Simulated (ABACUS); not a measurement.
## Geometry relaxation, with input and output: GaN (part 4 of 4)

Continued. System: GaN (P6₃mc, 4 atoms in the cell). Method: Kohn-Sham DFT of a periodic cell, r2SCAN, SG15 ONCV 1.2 PBE, no spin polarisation (ABACUS 3.10.1); cutoff 1319.75 eV, 6×6×3 k-mesh, fermi-dirac of 0.05 eV. The structure derives from an entry of the Crystallography Open Database.

Geometry of the input (Å; fractional positions):
```
3.1800  0.0000  0.0000
-1.5900  2.7540  0.0000
0.0000  0.0000  5.1660
Ga 0.6667  0.3333  0.5000
Ga 0.3333  0.6667  0.0000
N  0.6667  0.3333  0.8750
N  0.3333  0.6667  0.3750
```

**Trajectory as extended XYZ, continued**
```
4
Lattice="3.1672 -0.0000 0.0000 -1.5836 2.7428 -0.0000 0.0000 -0.0000 5.1723" Properties=species:S:1:pos:R:3:forces:R:3 step=4 energy=-4083.67358 pressure_GPa=0.08
Ga    1.5836    0.9143    2.5842    0.0000   0.0000   0.0038
Ga    0.0000    1.8286    5.1704    0.0000   0.0000   0.0038
N     1.5836    0.9143    4.5277    0.0000   0.0000  -0.0038
N     0.0000    1.8286    1.9416    0.0000   0.0000  -0.0038
4
Lattice="3.1673 -0.0000 0.0000 -1.5837 2.7430 -0.0000 0.0000 -0.0000 5.1753" Properties=species:S:1:pos:R:3:forces:R:3 step=5 energy=-4083.67359 pressure_GPa=-0.06
Ga    1.5837    0.9143    2.5859    0.0000   0.0000  -0.0037
Ga    0.0000    1.8286    5.1735    0.0000   0.0000  -0.0037
N     1.5837    0.9143    4.5301    0.0000   0.0000   0.0037
N     0.0000    1.8286    1.9425    0.0000   0.0000   0.0037
4
Lattice="3.1673 -0.0000 0.0000 -1.5836 2.7429 -0.0000 0.0000 -0.0000 5.1744" Properties=species:S:1:pos:R:3:forces:R:3 step=6 energy=-4083.67359 pressure_GPa=-0.02
Ga    1.5836    0.9143    2.5854    0.0000   0.0000   0.0085
Ga    0.0000    1.8286    5.1725    0.0000   0.0000   0.0085
N     1.5836    0.9143    4.5294    0.0000   0.0000  -0.0085
N     0.0000    1.8286    1.9422    0.0000   0.0000  -0.0085
```

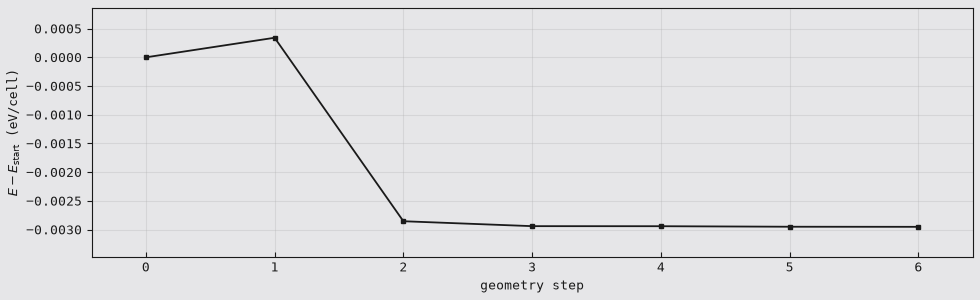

Figure 1. Progress of the relaxation, step by step (steps are counted from 0). No atom moves by more than 0.005 Å relative to the cell. Cell: a = b 3.180 → 3.167 Å (−0.4 %), c 5.166 → 5.174 Å (+0.2 %). Volume −0.6 %. Distances before and after: Ga1–N4 1.946 → 1.938 Å, Ga1–N3 1.937 → 1.944 Å. The space group stays P6_3mc (No. 186). Over 6 geometry steps the energy falls by 3.0 meV per cell of the calculation. The largest force component goes from 0.12 to 0.0085 eV/Å. Pressure: −1.18 GPa at the start and −0.02 GPa at the end. (Atoms are counted from 1 in the order of the input.)

**Results in brief**

| quantity | value |
| --- | --- |
| outcome | converged |
| space group (tolerance 0.01 Å) | P6₃mc (186) |
| electrons treated | 36 |
| free energy | −4083.6736 eV |
| Fermi energy | 11.748 eV |
| gap on the k-point mesh | 2.15 eV |
| pressure | −0.02 GPa |
| final volume | 44.95 Å³ |
| largest force (length of the vector) at the end | 0.008 eV/Å |
| final cell | a = 3.167 Å, b = 3.167 Å, c = 5.174 Å, α = 90.00°, β = 90.00°, γ = 120.00° |

Hardware used: 4 MPI ranks of Intel Xeon Platinum 8259CL (Skylake/Cascade Lake). The host was shared with other jobs.
